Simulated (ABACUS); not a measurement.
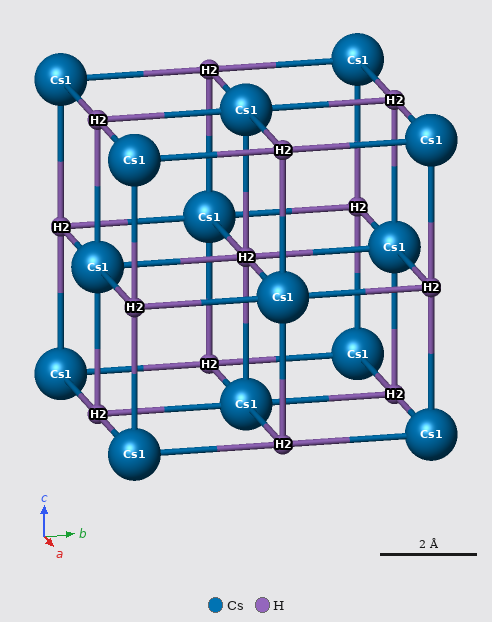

**Figure 1.** The input geometry (ball-and-stick view of the cell 4 times as large as that of the calculation, set on its symmetry axes, seen slightly off an axis; atoms are numbered from 1 in the order of the input). An atom can appear more than once, as a periodic image.

Band-structure run, with input and output: CsH

The run: band-structure run of CsH (Fm-3m, 2 atoms in the cell). Method and program: Kohn-Sham DFT of a periodic cell, PBEsol, unnamed-code NC PBE, no spin polarisation (ABACUS 3.10.1).

The structure derives from an entry of the Crystallography Open Database. It belongs to a series of runs on one base structure; here: bands on the converged density.

### Output
```
ABACUS v3.10.1

               Atomic-orbital Based Ab-initio Computation at UStc

 ------------------------------------------------------------------------------------

 READING GENERAL INFORMATION
                           global_out_dir = OUT.CsH/
                           global_in_card = INPUT
                               pseudo_dir = ./
                              orbital_dir =
                                    DSIZE = 4
                                    GSIZE = 1

 READING UNITCELL INFORMATION
                                    ntype = 2
                  lattice constant (Bohr) = 1.88973
              lattice constant (Angstrom) = 1

 READING ATOM TYPE 1
                               atom label = Cs
                      L=0, number of zeta = 1
                      L=1, number of zeta = 1
                      L=2, number of zeta = 1
             number of atom for this type = 1

 READING ATOM TYPE 2
                               atom label = H
                      L=0, number of zeta = 1
                      L=1, number of zeta = 1
                      L=2, number of zeta = 1
             number of atom for this type = 1

                        TOTAL ATOM NUMBER = 2
DIRECT COORDINATES
    atom                   x                   y                   z     mag                  vx                  vy                  vz
taud_Cs1            0.0000000000        0.0000000000        0.0000000000  0.0000        0.0000000000        0.0000000000        0.0000000000
taud_H1            0.5000000000        0.5000000000        0.5000000000  0.0000        0.0000000000        0.0000000000        0.0000000000

                          Volume (Bohr^3) = 437.302
                             Volume (A^3) = 64.8014

 Lattice vectors: (Cartesian coordinate: in unit of a_0)
                   +0              +3.188              +3.188
               +3.188                  +0              +3.188
               +3.188              +3.188                  +0
 Reciprocal vectors: (Cartesian coordinate: in unit of 2 pi/a_0)
            -0.156838           +0.156838           +0.156838
            +0.156838           -0.156838           +0.156838
            +0.156838           +0.156838           -0.156838
 The esolver type has been set to : ksdft_pw

                PAO radial cut off (Bohr) = 7

 Read in pseudopotential file is Cs.upf
                     pseudopotential type = NC
          exchange-correlation functional = PBE
                 nonlocal core correction = 1
                        valence electrons = 9
                                     lmax = 3
                           number of zeta = 3
                     number of projectors = 8
                           L of projector = 0
                           L of projector = 0
                           L of projector = 1
                           L of projector = 1
                           L of projector = 2
                           L of projector = 2
                           L of projector = 3
                           L of projector = 3
 XC functional updated to : pbesol
          exchange-correlation functional = PBESOL
                PAO radial cut off (Bohr) = 7

 Read in pseudopotential file is H.upf
                     pseudopotential type = NC
          exchange-correlation functional = PBE
                 nonlocal core correction = 0
                        valence electrons = 1
                                     lmax = 1
                           number of zeta = 1
                     number of projectors = 3
                           L of projector = 0
                           L of projector = 0
                           L of projector = 1
 XC functional updated to : pbesol
          exchange-correlation functional = PBESOL
     initial pseudo atomic orbital number = 6

 SETUP THE ELECTRONS NUMBER
            electron number of element Cs = 9
      total electron number of element Cs = 9
             electron number of element H = 1
       total electron number of element H = 1
            AUTOSET number of electrons:  = 10
                           occupied bands = 5
                                   NBANDS = 15
                                   NLOCAL = 18

%%%%%%%%%%%%%%%%%%%%%%%%%%%%%%%%%%%%%%%%%%%%%%%%%%%%%%%%%%%%%%%%%%%%%%%%%%%%%%%%%%%%%%%%%%%%%%%%%%%%%%%%%%
 Warning: the number of valence electrons in pseudopotential > 1 for Cs: [Xe] 6s1
 Pseudopotentials with additional electrons can yield (more) accurate outcomes, but may be less efficient.
 If you're confident that your chosen pseudopotential is appropriate, you can safely ignore this warning.
%%%%%%%%%%%%%%%%%%%%%%%%%%%%%%%%%%%%%%%%%%%%%%%%%%%%%%%%%%%%%%%%%%%%%%%%%%%%%%%%%%%%%%%%%%%%%%%%%%%%%%%%%%

 SETUP THE PLANE WAVE BASIS
 energy cutoff for charge/potential (unit:Ry) = 292
            fft grid for charge/potential = [ 48, 48, 48 ]
                        fft grid division = [ 1, 1, 1 ]
        big fft grid for charge/potential = [ 48, 48, 48 ]
                                     nbxx = 110592
                                     nrxx = 110592

 SETUP PLANE WAVES FOR CHARGE/POTENTIAL
                    number of plane waves = 36685
                         number of sticks = 1459

 PARALLEL PW FOR CHARGE/POTENTIAL
     PROC   COLUMNS(POT)             PW
        1           1459          36685
 --------------- sum -------------------
        1           1459          36685
                            number of |g| = 360
                                  max |g| = 26.3693
                                  min |g| = 0

----------- Double Check Mixing Parameters Begin ------------
mixing_type: broyden
mixing_beta: 0.7
mixing_gg0: 1
mixing_gg0_min: 0.1
mixing_ndim: 8
----------- Double Check Mixing Parameters End ------------

 SETUP K-POINTS
                                    nspin = 1
                                   nkstot = 102
K-POINTS DIRECT COORDINATES
 KPOINTS    DIRECT_X    DIRECT_Y    DIRECT_Z  WEIGHT
       1  0.00000000  0.00000000  0.00000000  1.0000
       2  0.05000000  0.00000000  0.05000000  1.0000
       3  0.10000000  0.00000000  0.10000000  1.0000
       4  0.15000000  0.00000000  0.15000000  1.0000
       5  0.20000000  0.00000000  0.20000000  1.0000
       6  0.25000000  0.00000000  0.25000000  1.0000
       7  0.30000000  0.00000000  0.30000000  1.0000
       8  0.35000000  0.00000000  0.35000000  1.0000
       9  0.40000000  0.00000000  0.40000000  1.0000
      10  0.45000000  0.00000000  0.45000000  1.0000
      11  0.50000000  0.00000000  0.50000000  1.0000
      12  0.50000000  0.02500000  0.52500000  1.0000
      13  0.50000000  0.05000000  0.55000000  1.0000
      14  0.50000000  0.07500000  0.57500000  1.0000
      15  0.50000000  0.10000000  0.60000000  1.0000
      16  0.50000000  0.12500000  0.62500000  1.0000
      17  0.50000000  0.15000000  0.65000000  1.0000
      18  0.50000000  0.17500000  0.67500000  1.0000
      19  0.50000000  0.20000000  0.70000000  1.0000
      20  0.50000000  0.22500000  0.72500000  1.0000
      21  0.50000000  0.25000000  0.75000000  1.0000
      22  0.48750000  0.26250000  0.75000000  1.0000
      23  0.47500000  0.27500000  0.75000000  1.0000
      24  0.46250000  0.28750000  0.75000000  1.0000
      25  0.45000000  0.30000000  0.75000000  1.0000
      26  0.43750000  0.31250000  0.75000000  1.0000
      27  0.42500000  0.32500000  0.75000000  1.0000
      28  0.41250000  0.33750000  0.75000000  1.0000
      29  0.40000000  0.35000000  0.75000000  1.0000
      30  0.38750000  0.36250000  0.75000000  1.0000
[... 72 further k points ...]

           k-point number in this process = 26
       minimum distributed K point number = 25

[... K-POINTS CARTESIAN COORDINATES: 26 rows ...]

[... K-POINTS DIRECT COORDINATES: 26 rows ...]

 SETUP PLANE WAVES FOR WAVE FUNCTIONS
     energy cutoff for wavefunc (unit:Ry) = 73
              fft grid for wave functions = [ 48, 48, 48 ]
                    number of plane waves = 5601
                         number of sticks = 421

 PARALLEL PW FOR WAVE FUNCTIONS
     PROC   COLUMNS(POT)             PW
        1            421           5601
 --------------- sum -------------------
        1            421           5601

 SETUP NONLOCAL PSEUDOPOTENTIALS IN PLANE WAVE BASIS
 Cs non-local projectors:
 projector 1 L=0
 projector 2 L=0
 projector 3 L=1
 projector 4 L=1
 projector 5 L=2
 projector 6 L=2
 projector 7 L=3
 projector 8 L=3
 H non-local projectors:
 projector 1 L=0
 projector 2 L=0
 projector 3 L=1
      TOTAL NUMBER OF NONLOCAL PROJECTORS = 37

 Init Non-Local PseudoPotential table :
 Init Non-Local-Pseudopotential done.

                                     npwx = 4645

 Make real space PAO into reciprocal space.
       max mesh points in Pseudopotential = 701
     dq(describe PAO in reciprocal space) = 0.01
                                    max q = 1030

 number of pseudo atomic orbitals for Cs is 3
WARNING: norm of atomic wavefunction # 2 of atomic type Cs is 0.999958, renormalized
WARNING: norm of atomic wavefunction # 3 of atomic type Cs is 0.875146, renormalized

 number of pseudo atomic orbitals for H is 1
WARNING: norm of atomic wavefunction # 1 of atomic type H is 0.999722, renormalized

 -------------------------------------------
 NONSELF-CONSISTENT
 -------------------------------------------
                                 init_chg = file
 try to read charge from file
 Read in the charge density: OUT.CsH//CsH-CHARGE-DENSITY.restart

 PW ALGORITHM --------------- ION=   1  ELEC=   1--------------------------------
 k(1/102) Iter steps (avg)=18 threshold=1e-07
 k(2/102) Iter steps (avg)=18 threshold=1e-07
 k(3/102) Iter steps (avg)=21 threshold=1e-07
 k(4/102) Iter steps (avg)=23 threshold=1e-07
 k(5/102) Iter steps (avg)=30 threshold=1e-07
 k(6/102) Iter steps (avg)=61 threshold=1e-07
 k(7/102) Iter steps (avg)=48 threshold=1e-07
 k(8/102) Iter steps (avg)=52 threshold=1e-07
 k(9/102) Iter steps (avg)=46 threshold=1e-07
 k(10/102) Iter steps (avg)=36 threshold=1e-07
 k(11/102) Iter steps (avg)=31 threshold=1e-07
 k(12/102) Iter steps (avg)=37 threshold=1e-07
 k(13/102) Iter steps (avg)=33 threshold=1e-07
 k(14/102) Iter steps (avg)=36 threshold=1e-07
 k(15/102) Iter steps (avg)=40 threshold=1e-07
 k(16/102) Iter steps (avg)=39 threshold=1e-07
 k(17/102) Iter steps (avg)=46 threshold=1e-07
 k(18/102) Iter steps (avg)=48 threshold=1e-07
 k(19/102) Iter steps (avg)=49 threshold=1e-07
 k(20/102) Iter steps (avg)=47 threshold=1e-07
 k(21/102) Iter steps (avg)=45 threshold=1e-07
 k(22/102) Iter steps (avg)=45 threshold=1e-07
 k(23/102) Iter steps (avg)=45 threshold=1e-07
 k(24/102) Iter steps (avg)=50 threshold=1e-07
 k(25/102) Iter steps (avg)=47 threshold=1e-07
 k(26/102) Iter steps (avg)=46 threshold=1e-07
[... levels at 26 k points of this process ...]

 Density error is 0.00000000000
                          Error Threshold = 1.00000000000e-07
----------------------------------------------------------
     Energy           Rydberg                 eV
----------------------------------------------------------
 E_KohnSham     -47.7852089932       -650.1511224284
 E_KS(sigma->0) -47.7852089932       -650.1511224283
 E_Harris       -47.7852089932       -650.1511224284
 E_band         -4.4454542734        -60.4835083167
 E_one_elec     -7.0101194912        -95.3775687407
 E_Hartree      6.3390910350         86.2477582167
 E_xc           -14.2834585187       -194.3364230014
 E_Ewald        -32.8307220183       -446.6848889029
 E_entropy(-TS) -0.0000000000        -0.0000000001
 E_descf        0.0000000000         0.0000000000
 E_exx          0.0000000000         0.0000000000
 E_Fermi        0.3201053924         4.3552572971
----------------------------------------------------------

 charge density convergence is achieved
 final etot is -650.15112243 eV
 EFERMI = 4.3552572971 eV

 STATE ENERGY(eV) AND OCCUPATIONS    NSPIN == 1
 1/26 kpoint (Cartesian) = 0.0000 0.0000 0.0000 (4645 pws)
       1       -18.0693      0.0196078
       2       -4.56471      0.0196078
       3       -4.56471      0.0196078
       4       -4.56471      0.0196078
       5        1.51915      0.0196078
       6        8.40756    1.24315e-37
       7        8.40757    1.24315e-37
       8        8.40757    1.24315e-37
       9        9.10585    1.06975e-43
      10        10.1802    4.98763e-53
      11        10.1802    4.98762e-53
      12        11.5105    1.39000e-64
      13        12.4269    1.52267e-72
      14        12.4269    1.52266e-72
      15        12.4269    1.52264e-72

 2/26 kpoint (Cartesian) = 0.0000 0.015684 0.0000 (4621 pws)
       1       -18.0668      0.0196078
       2       -4.58986      0.0196078
       3       -4.57183      0.0196078
       4       -4.57183      0.0196078
       5        1.57339      0.0196078
       6        8.30220    1.02268e-36
       7        8.44030    6.45988e-38
       8        8.44030    6.45988e-38
       9        8.98830    1.12292e-42
      10        9.99426    2.05430e-51
      11        10.2048    3.04743e-53
      12        11.6720    5.49635e-66
      13        12.4854    4.73416e-73
      14        12.4854    4.73406e-73
      15        12.8560    2.85456e-76

 3/26 kpoint (Cartesian) = 0.0000 0.031368 0.0000 (4605 pws)
       1       -18.0593      0.0196078
       2       -4.65997      0.0196078
       3       -4.59239      0.0196078
       4       -4.59239      0.0196078
       5        1.72287      0.0196078
       6        8.03998    1.93804e-34
       7        8.53864    9.03714e-39
       8        8.53864    9.03713e-39
       9        8.58754    3.39872e-39
      10        9.84448    4.10800e-50
      11        10.2780    7.04634e-54
      12        12.1011    1.03057e-69
      13        12.6565    1.54380e-74
      14        12.6565    1.54380e-74
      15        13.7788    2.75872e-84

 4/26 kpoint (Cartesian) = 0.0000 0.047051 0.0000 (4621 pws)
       1       -18.0478      0.0196078
       2       -4.76144      0.0196078
       3       -4.62415      0.0196078
       4       -4.62415      0.0196078
       5        1.92949      0.0196078
       6        7.71218    1.36323e-31
       7        8.07442    9.73109e-35
       8        8.70294    3.37992e-40
       9        8.70294    3.37992e-40
      10        9.89384    1.53080e-50
      11        10.3977    6.43607e-55
      12        12.7017    6.25022e-75
      13        12.9271    6.89174e-77
      14        12.9271    6.89166e-77
      15        14.8389        0.00000

 5/26 kpoint (Cartesian) = 0.0000 0.062735 0.0000 (4604 pws)
       1       -18.0331      0.0196078
       2       -4.87768      0.0196078
       3       -4.66373      0.0196078
       4       -4.66373      0.0196078
       5        2.13588      0.0196078
       6        7.37977    1.05164e-28
       7        7.67252    3.01312e-31
       8        8.93345    3.36309e-42
       9        8.93345    3.36309e-42
      10        10.0483    6.97083e-52
      11        10.5598    2.51682e-56
      12        13.2685    7.46689e-80
      13        13.2685    7.46687e-80
      14        13.4041    4.95496e-81
      15        15.8285        0.00000

 6/26 kpoint (Cartesian) = 0.0000 0.078419 0.0000 (4632 pws)
       1       -18.0169      0.0196078
       2       -4.99365      0.0196078
       3       -4.70703      0.0196078
       4       -4.70703      0.0196078
       5        2.28005      0.0196078
       6        7.07455    4.70895e-26
       7        7.49125    1.13128e-29
       8        9.22987    8.95548e-45
       9        9.22987    8.95548e-45
      10        10.2633    9.45038e-54
      11        10.7576    4.81635e-58
      12        13.6146    7.36021e-83
      13        13.6146    7.36020e-83
      14        14.1614    1.30902e-87
      15        16.2384        0.00000

[... levels at 20 further k points ...]

 --------------------------------------------
 !FINAL_ETOT_IS -650.1511224283526 eV
 --------------------------------------------

 Output bands in file: OUT.CsH/BANDS_1.dat
```

### Standard output
```
ABACUS v3.10.1

               Atomic-orbital Based Ab-initio Computation at UStc

 dft_functional readin is: pbesol
 dft_functional in pseudopot file is: PBE
 Please make sure this is what you need
 dft_functional readin is: pbesol
 dft_functional in pseudopot file is: PBE
 Please make sure this is what you need

%%%%%%%%%%%%%%%%%%%%%%%%%%%%%%%%%%%%%%%%%%%%%%%%%%%%%%%%%%%%%%%%%%%%%%%%%%%%%%%%%%%%%%%%%%%%%%%%%%%%%%%%%
 Warning: the number of valence electrons in pseudopotential > 1 for Cs: [Xe] 6s1
 Pseudopotentials with additional electrons can yield (more) accurate outcomes, but may be less efficient.
 If you're confident that your chosen pseudopotential is appropriate, you can safely ignore this warning.
%%%%%%%%%%%%%%%%%%%%%%%%%%%%%%%%%%%%%%%%%%%%%%%%%%%%%%%%%%%%%%%%%%%%%%%%%%%%%%%%%%%%%%%%%%%%%%%%%%%%%%%%%

 UNIFORM GRID DIM        : 48 * 48 * 48
 UNIFORM GRID DIM(BIG)   : 48 * 48 * 48
 ---------------------------------------------------------
 ---------------------------------------------------------
 SPIN    KPOINTS         PROCESSORS  THREADS
 1       102             4           4
 ---------------------------------------------------------
 Use plane wave basis
 ---------------------------------------------------------
 ELEMENT NATOM       XC
 Cs      1
 H       1
 ---------------------------------------------------------
 Initial plane wave basis and FFT box
 ---------------------------------------------------------
 -------------------------------------------
 NONSELF-CONSISTENT :
 -------------------------------------------
 START CHARGE      : file
 ITER       ETOT/eV          EDIFF/eV         DRHO     TIME/s
 DA1     -6.50151122e+02   0.00000000e+00   0.0000e+00  13.30
```

The run was set up as follows.

### The input
```
INPUT_PARAMETERS
suffix              CsH
calculation         nscf
basis_type          pw
pseudo_dir          ./
symmetry            -1
dft_functional      pbesol
ecutwfc             73.0
pseudo_rcut         7
nspin               1
nbands              15
ks_solver           dav
smearing_method     fd
smearing_sigma      0.00367493
scf_thr             1e-08
scf_nmax            100
mixing_type         broyden
mixing_beta         0.7
init_chg            file
pw_diag_thr         1e-07
out_band            1
kpar                4
```

### File STRU
```
ATOMIC_SPECIES
Cs 132.9055 Cs.upf
H 1.0080 H.upf

LATTICE_CONSTANT
1.8897261246

LATTICE_VECTORS
0.0000000000 3.1880000000 3.1880000000
3.1880000000 0.0000000000 3.1880000000
3.1880000000 3.1880000000 0.0000000000

ATOMIC_POSITIONS
Direct

Cs
0.0
1
0.0000000000 0.0000000000 0.0000000000 1 1 1

H
0.0
1
0.5000000000 0.5000000000 0.5000000000 1 1 1
```

### File KPT
```
K_POINTS
12
Line
0.00000000 0.00000000 0.00000000 10 // G
0.50000000 0.00000000 0.50000000 10 // X
0.50000000 0.25000000 0.75000000 10 // W
0.37500000 0.37500000 0.75000000 10 // K
0.00000000 0.00000000 0.00000000 10 // G
0.50000000 0.50000000 0.50000000 10 // L
0.62500000 0.25000000 0.62500000 10 // U
0.50000000 0.25000000 0.75000000 10 // W
0.50000000 0.50000000 0.50000000 10 // L
0.37500000 0.37500000 0.75000000 1 // K
0.62500000 0.25000000 0.62500000 10 // U
0.50000000 0.00000000 0.50000000 1 // X
```

Command:
```bash
OMP_NUM_THREADS=1 mpirun -np 4 abacus > log
```

### Key numbers

| quantity | value |
| --- | --- |
| outcome | converged |
| space group (tolerance 0.01 Å) | Fm-3m (225) |
| electrons treated | 10 |
| gap on the band path | 2.13 eV |
| hardware | 4 threads of Intel Xeon (Granite Rapids), 32 GiB of memory available, shared host |
| wall time | 14 s (CPU time 55 s) |
| peak memory | 0.48 GiB |
